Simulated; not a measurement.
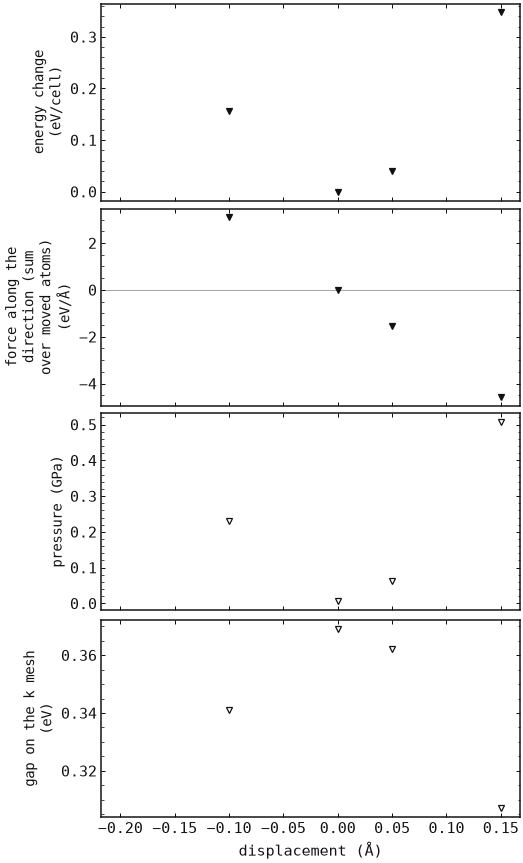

Plotted: energy change, force along the direction (sum over moved atoms), pressure and gap on the k mesh against displacement for SnO, space group P4/nmm (No. 129).

Starting cell:
```
CELL_PARAMETERS angstrom
2.69239 -2.69239 0.00000
2.69239 2.69239 0.00000
0.00000 0.00000 9.88135
ATOMIC_POSITIONS crystal
Sn 0.75009 0.24991 0.86610
Sn 0.24991 0.75009 0.13390
Sn 0.74991 0.25009 0.36610
Sn 0.25009 0.74991 0.63390
O 0.24990 0.25010 0.25000
O 0.75010 0.74990 0.75000
O 0.25010 0.24990 0.75000
O 0.74990 0.75010 0.25000
```

Computed with an electronic-structure code: all atoms of one element of a crystal moved along a line, all else fixed, by plane-wave density functional theory with PAW datasets, free energies less that of the undisturbed cell, pressure positive in compression; scalar-relativistic. Level: r2SCAN, no spin polarisation.

- wave cutoff: 500 eV
- k mesh: 10×10×4
- occupations: Gaussian
- smearing width: 0.03 eV
- k shift: (0, 0, 0) (mesh steps)
- start: relaxed
- moved element: Sn
- direction: (0, 0, 1) (Cartesian unit vector)

The point at displacement −0.20 Å is left out of the plot. What does the calculation give there?

| displacement (Å) | energy change (eV/cell) | force along the direction (sum over moved atoms) (eV/Å) | pressure (GPa) | gap on the k mesh (eV) |
| --- | --- | --- | --- | --- |
| −0.20 | 0.6097 | 5.9 | 0.889 | 0.257 |

Run times: 5 of the runs behind this (r2SCAN single point; inputs of 8 atoms) took 46 to 62 s of wall time each (median 51 s), on 2 threads of virtual AMD Turin (Zen 5). Launch command: `dft run input.yaml --threads 2 --pin off --max-ram 5120MiB --backend cpu --events-out ev --progress --plain --runs-dir out`. The hosts were shared, and the program was a development build.
